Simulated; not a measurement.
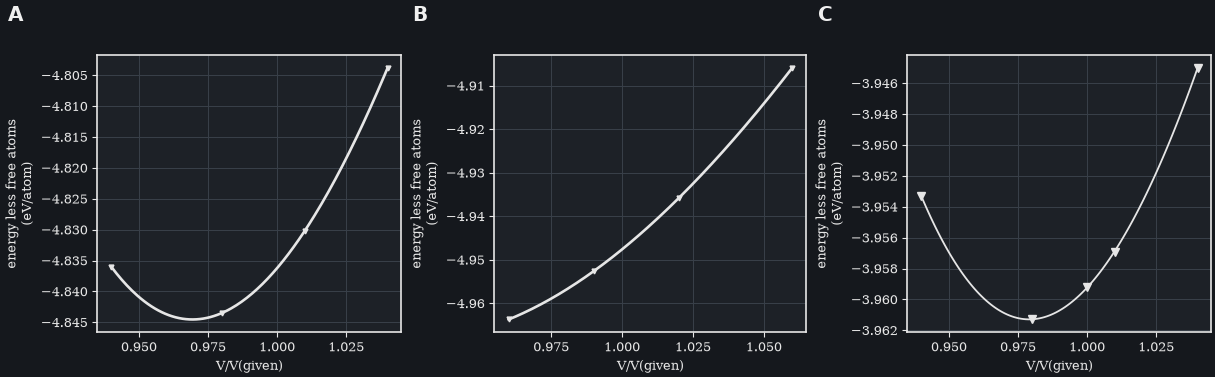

Each panel shows the energy less free atoms against V/V(given) for one of these solids: Be₂B, Fm-3m (No. 225), 8.5 Å³/atom; YIn₃, Pm-3m (No. 221), 24.3 Å³/atom; ZnPt, P4/mmm (No. 123), 14.4 Å³/atom.

Calculation: periodic Kohn-Sham DFT of a crystal at fixed atoms, scaled to the stated factor times the given cell; pressure positive in compression, energy less spherical unpolarised free atoms. Level: PBEsol.

> Match the panels to the solids.

A is ZnPt (energy less free atoms from −4.8435 eV/atom to −4.8038 eV/atom); B is Be₂B (energy less free atoms from −4.9637 eV/atom to −4.9059 eV/atom); C is YIn₃ (energy less free atoms from −3.9613 eV/atom to −3.9450 eV/atom, V0 23.82 Å³/atom, B0 62.9 GPa).

For Be₂B, limits of the calculation: the volumes run don't bracket the minimum of the energy, so any equilibrium value is extrapolated.

For ZnPt, limits of the calculation: no spin-orbit coupling on heavy atoms; the atomic fractions, and in a volume scan the shape, are frozen while scaling, which makes layered, chain and framework solids too stiff.

Time and hardware: 13 timed runs behind this (inputs of 2 to 4 atoms) needed 4.7 to 65 s of wall time each (median 43 s), on one thread of Arm Neoverse V1 or Arm Neoverse V2. The hosts were shared, so the times are rough. The program was a development build.
